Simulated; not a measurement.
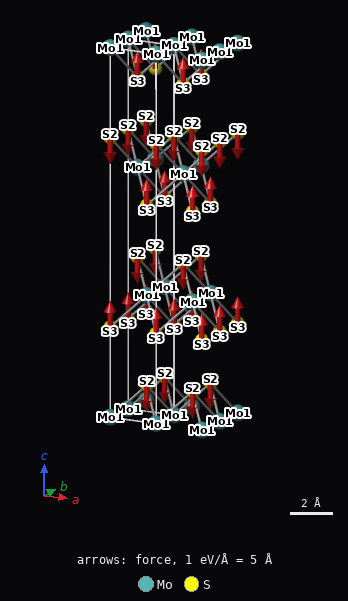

Starting geometry of crystalline MoS₂ (built on the measured structure type) with the computed forces as red arrows. Style: ball-and-stick. Shown: the conventional cell (3 times the calculation's cell), repeated 2 × 2 × 1 with one cell outlined, slightly off an axis. Lengths and directions refer to the drawn axes.

Computed with an electronic-structure code, DFT, r2SCAN+rVV10, plane waves, PAW.

Input
```yaml
crystal:
  lattice:
    - [1.5694921305, 0.906146704, 5.9392427034]
    - [-1.5694921305, 0.906146704, 5.9392427034]
    - [0.0, -1.8122934081, 5.9392427034]
  atoms:
    - { symbol: Mo, position: [0.0, 0.0, 0.0] }
    - { symbol: S, position: [0.7564217366, 0.7564217366, 0.7564217366] }
    - { symbol: S, position: [0.2435782634, 0.2435782634, 0.2435782634] }
kpoints:
  mp_grid: { grid: [8, 8, 8] }
hamiltonian:
  xc: r2scan
  dispersion: rvv10
scf:
  occupations: { method: fermi_dirac, width: 0.02 }
relax:
  f_tol: 0.005
  cell: {}
```

Launched with:
```bash
dft run input.yaml --threads 2 --pin off --max-ram 2211MiB --backend cpu --events-out ev --progress --plain --runs-dir out
```

> Is this structure relaxed? If not, where do the atoms go?

It isn't relaxed: the largest force vector, on S atoms, is 0.26 eV/Å. The atoms end up moving mostly along the starting forces (cosine between the two patterns 1.00). The largest moves relative to the cell, 0.070 Å, are those of S2 and S3. S3 goes along +c. Mo stays in place. The drawn cell changes as follows: a = b 3.139 → 3.193 Å (+1.7 %), c 17.818 → 18.231 Å (+2.3 %); the volume changes by +5.9 %. The space group stays R-3m (No. 166). After 4 accepted moves (6 points after the start) the energy has fallen by 11.9 meV per atom. Largest force component: 0.26 eV/Å at the start, 0.00048 eV/Å at the end. Pressure: 2.33 GPa at the start and 0.00 GPa at the end. The line search rejected the trial step at point 1 of the run, counted from 0. The SCF was repeated once at an unchanged geometry on a basis and grid sized afresh for the cell, which shifted the energy by 0.3 meV per atom at most.

Time and hardware: the r2SCAN+rVV10 relaxation behind this (3 atoms in its input) took 41 s of wall time on 2 threads (processor not recorded). The program was a development build.
